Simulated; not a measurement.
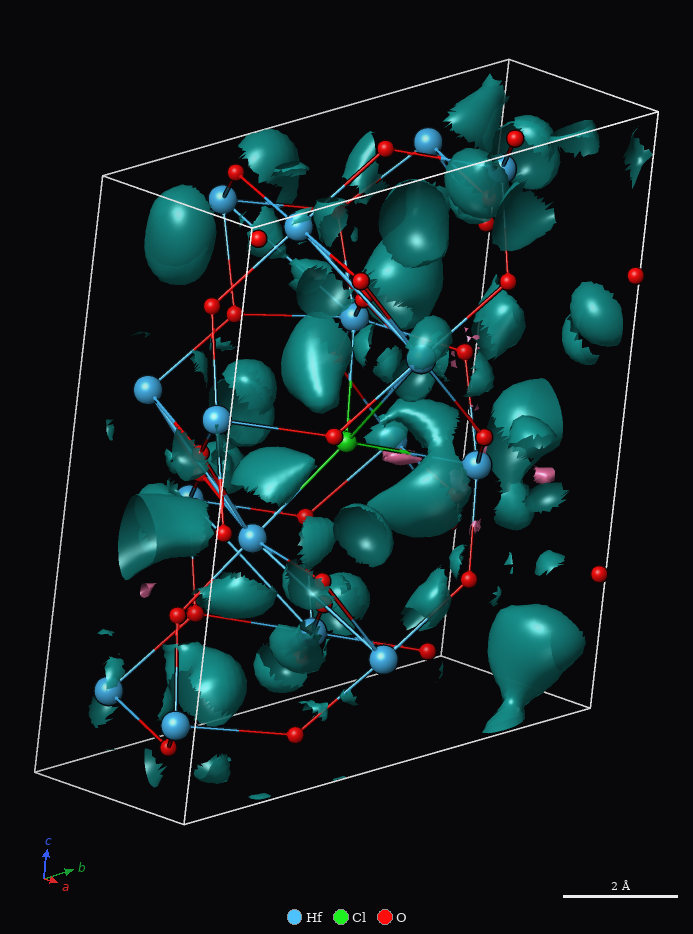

*Cl on an oxygen site in HfO2 (48-site supercell, charge +1 at the neutral defect's positions). Change of density from the neutral defect, for each electron removed, positive where density is lost: teal surfaces at +0.004 and pink ones at −0.004 1/Å³, in the supercell (defect at the centre) seen slightly off an axis (the regions close to the nuclei are left out). Cores are masked to 1.0 Å (Hf), 0.7 Å (Cl) and 0.6 Å (O).*

Host space group P4_2/mnm; k mesh 2×2×1, Gaussian smearing of 0.05 eV; spin-polarised; the charge is compensated by a uniform background, with no correction for the cell's size. The Cl atom has relaxed 0.5 Å away from where it was put; distances are from its end position. The host cell comes from a database of computed structures, not from a measurement. Periodic copies of the defect are only 7.5 Å apart, so its states may overlap. The defect started at one place with small seeded moments; other sites and spin states weren't tried.

Method: DFT PBE, scalar-relativistic, plane waves, PAW.

Core electrons are frozen (PAW), so the fields are smoothed inside the atomic spheres.

> Does the defect hold the charge?

The map is the change of the whole density, so it holds the host's screening as well as the carrier: under 10 % of it stands above the even share that like atoms far from the site hold, and about 15 % lies on the four atoms within 2.5 Å of the site, out of 48. The largest shares are on one Hf atom 2.4 Å from the site (under 10 %). Shares are sums over atomic cells sized by the Bader volumes. Neither charge state keeps a moment in this calculation; in the one with an odd electron count both spins share partly filled bands, which isn't shown to be the ground state. The neutral cell has no gap at its Fermi level: its highest electrons sit in a partly filled band, so moments needn't be whole; PBE's narrow gaps, its spreading of carriers and the small cell can add to this.

Run times: 3.7 min (charged defect), 28 s (perfect supercell) and 3.7 min (neutral defect), on 4 threads of Arm Neoverse V1, on a shared host.
